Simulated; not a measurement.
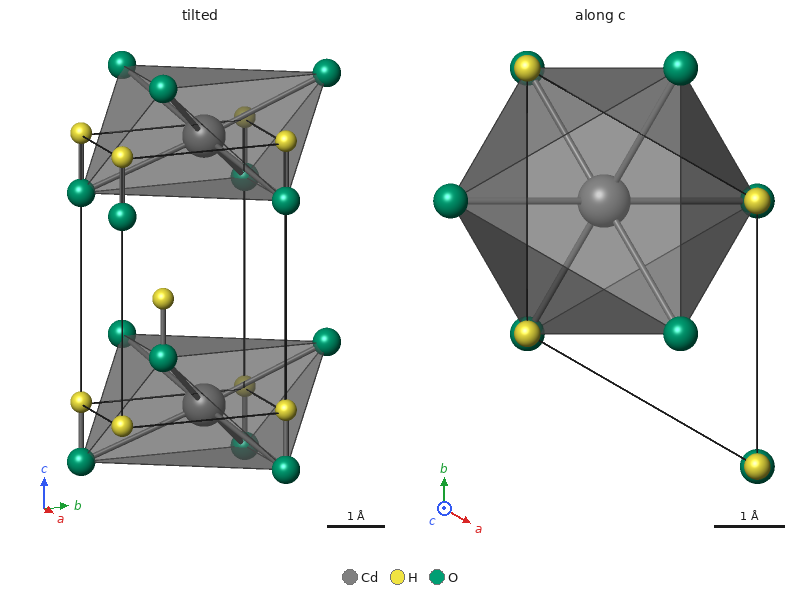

The figure gives a polyhedral picture of the atoms, viewed slightly off an axis and along the c axis. Atoms at the boundary of the conventional unit cell (the box) are drawn once for each face, edge or corner they touch. Some neighbours outside the box are added.

Chemical formula CdH$_{2}$O$_{2}$. The lattice is primitive hexagonal and the space group P3m1 (No. 156). The cell comprises 1 formula unit: 1 Cd, 2 H, 2 O. The polyhedra are CdO6 octahedra; they share edges. Each Cd has six O in a distorted octahedral arrangement at about 2.4 Å. The neighbours of H is one O at about 1.1 Å. O bonds to three Cd and one H (about 2.4 Å to Cd, 1.1 Å to H). The contacts within bonding distance build CdH2O2 layers parallel to (001).

Provenance: a structure listed in the Materials Project. The cell was then strained or its atoms displaced on purpose. It was run through an electronic-structure code as a DFT input.

At this level of theory the cell isn't at rest (stretched, at -13 GPa and forces up to 3.2 eV/Å), so its distances can differ from those at equilibrium, the more so the softer the solid.

Timing: the LDA single point behind this (5 atoms in its input) took 7.7 s of wall time on one thread (processor not recorded). Launch command: `dft run input.yaml --threads 1 --pin off --max-ram 1228MiB --backend cpu --events-out ev --progress --plain --runs-dir out`. The program was a development build.
